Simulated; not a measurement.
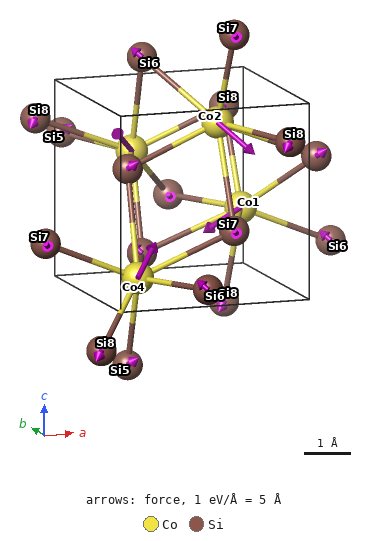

Starting geometry of solid CoSi (set up in P2_13) with the computed forces as purple arrows. Style: ball-and-stick. Shown: the cell of the calculation, slightly off an axis.

The run lets cell and atoms move.

All numbers below come from Kohn-Sham DFT of a periodic cell, PBEsol with D4, built-in PAW.

Input file:
```yaml
crystal:
  lattice:
    - [4.438, 0.0, 0.0]
    - [0.0, 4.438, 0.0]
    - [0.0, 0.0, 4.438]
  atoms:
    - { symbol: Co, position: [0.86, 0.64, 0.36], spin: 2.0 }
    - { symbol: Co, position: [0.64, 0.36, 0.86], spin: 2.0 }
    - { symbol: Co, position: [0.36, 0.86, 0.64], spin: 2.0 }
    - { symbol: Co, position: [0.14, 0.14, 0.14], spin: 2.0 }
    - { symbol: Si, position: [0.157, 0.343, 0.657] }
    - { symbol: Si, position: [0.343, 0.657, 0.157] }
    - { symbol: Si, position: [0.657, 0.157, 0.343] }
    - { symbol: Si, position: [0.843, 0.843, 0.843] }
hamiltonian:
  xc: pbesol
  pseudopotentials: { kind: paw }
  dispersion: d4
magnetization:
  spin_polarized: true
kpoints:
  mp_grid: { grid: [6, 6, 6] }
scf:
  occupations: { method: fermi_dirac, width: 0.05 }
output:
  forces: true
  stress: true
  write_density: true
  write_potential: true
  elf: true
  volumetric_format: npy
relax:
  f_tol: 0.01
  max_steps: 40
  cell: { stress_tol: 0.05 }
```

Launched with:
```bash
dft run input.yaml --threads 4 --pin off --max-ram 11264MiB --backend cpu --events-out ev --progress --plain --runs-dir out
```

Is this structure relaxed? If not, where do the atoms go?

It isn't relaxed: the largest force vector, on Co atoms, is 0.23 eV/Å. The atoms end up moving mostly along the starting forces (cosine between the two patterns 0.92). The largest moves relative to the cell, 0.047 Å, are those of Co atoms. By element the largest moves are Co 0.047 Å, Si 0.005 Å. The drawn cell changes as follows: a = b = c 4.438 → 4.361 Å (−1.7 %); the volume changes by −5.1 %. Near-neighbour distances that change, for instance: Co–Si 2.466 → 2.387 Å, Co–Si 2.326 → 2.304 Å. The space group stays P2_13 (No. 198). Over 4 accepted moves (5 points after the start) the energy falls by 23.3 meV per atom. The largest force component goes from 0.13 to 0.0067 eV/Å. The pressure goes from −11.00 to −0.03 GPa. The SCF was repeated once at an unchanged geometry on a basis and grid sized afresh for the cell, which shifted the energy by 0.3 meV per atom at most. The program noted that the starting moments weren't kept.

Run time: the PBEsol+D4 cell relaxation behind this (8 atoms in its input) took 86 s on 4 threads of Arm Neoverse N1, with a peak memory of 0.51 GiB. The host was shared with other jobs. The program was a development build.
